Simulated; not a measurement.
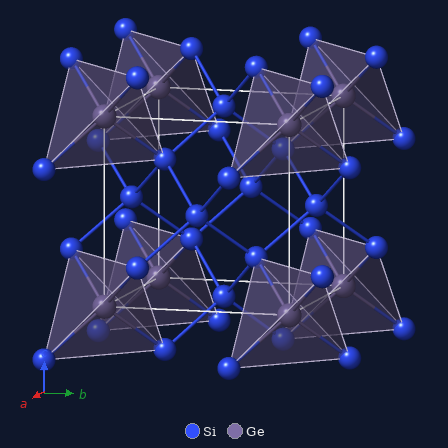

System: Si₇Ge, space group P-43m (No. 215). The picture shows the cell.

Starting cell:
```
CELL_PARAMETERS angstrom
5.45918 0.00000 0.00000
0.00000 5.45918 0.00000
0.00000 0.00000 5.45918
ATOMIC_POSITIONS crystal
Si 0.25260 0.25260 0.25260
Si 0.00000 0.50000 0.50000
Si 0.50000 0.50000 0.00000
Si 0.50000 0.00000 0.50000
Si 0.74740 0.25260 0.74740
Si 0.74740 0.74740 0.25260
Si 0.25260 0.74740 0.74740
Ge 0.00000 0.00000 0.00000
```

Displacement pattern for amplitude 1 (x, y, z for each atom, in the order of the cell):
```
atom      x      y      z
 Si1   0.50   0.50   0.50
 Si2  -0.73  -0.13  -0.13
 Si3  -0.13  -0.13  -0.73
 Si4  -0.13  -0.73  -0.13
 Si5  -0.12  -0.75  -0.12
 Si6  -0.12  -0.12  -0.75
 Si7  -0.75  -0.12  -0.12
 Ge8   0.58   0.58   0.58
```

Calculation: a normal mode of the cell frozen into a crystal at growing amplitude, by plane-wave density functional theory with PAW datasets, free energies less that of the undisturbed cell; scalar-relativistic. Level: PBEsol, no spin polarisation.

- wave cutoff: 420 eV
- k mesh: 6×6×6
- occupations: Gaussian
- smearing width: 0.03 eV
- k shift: (0, 0, 0) (mesh steps)
- start: relaxed

What does the calculation give for the energy change and force along the mode against mode amplitude? The mode amplitude takes the values −0.3000, −0.2250, −0.1500, −0.0750, 0.0000, 0.0750, 0.1500, 0.2250, 0.2625, 0.3000 Å.

The energy rises on both sides of the starting structure, which is therefore the lowest of these points. The energy change is 410.1 meV/cell at mode amplitude −0.3000 Å and 441.8 meV/cell at 0.3000 Å; the lowest computed point is at mode amplitude 0.0000 Å (0.0 meV/cell). The force along the mode falls from 2.86 eV/Å at mode amplitude −0.3000 Å to −3.17 eV/Å at 0.3000 Å, and changes sign near 0.000 Å. The harmonic force constant k (E = k x²/2 near the start) is 8.7 eV/Å².

| mode amplitude, largest move (Å) | energy change (meV/cell) | force along the mode (eV/Å) |
| --- | --- | --- |
| −0.3000 | 410.1 | 2.86 |
| −0.2250 | 225.5 | 2.07 |
| −0.1500 | 98.5 | 1.33 |
| −0.0750 | 24.4 | 0.65 |
| 0.0000 | 0.0 | 0.00 |
| 0.0750 | 24.8 | −0.67 |
| 0.1500 | 102.5 | −1.41 |
| 0.2250 | 239.2 | −2.25 |
| 0.2625 | 331.8 | −2.70 |
| 0.3000 | 441.8 | −3.17 |

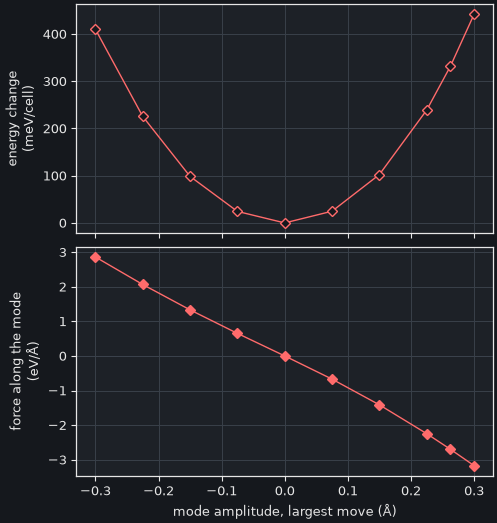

Time and hardware: 10 of the runs behind this (PBEsol single point; inputs of 8 atoms) took 6.9 to 9.9 s of wall time each (median 7.6 s), on 2 threads of Arm Neoverse V2 or Intel Xeon Platinum 8259CL (Skylake/Cascade Lake). Launch command: `dft run input.yaml --threads 2 --pin off --max-ram 5120MiB --backend cpu --events-out ev --progress --plain --runs-dir out`. The hosts were shared, so the times are rough. The program was a development build.
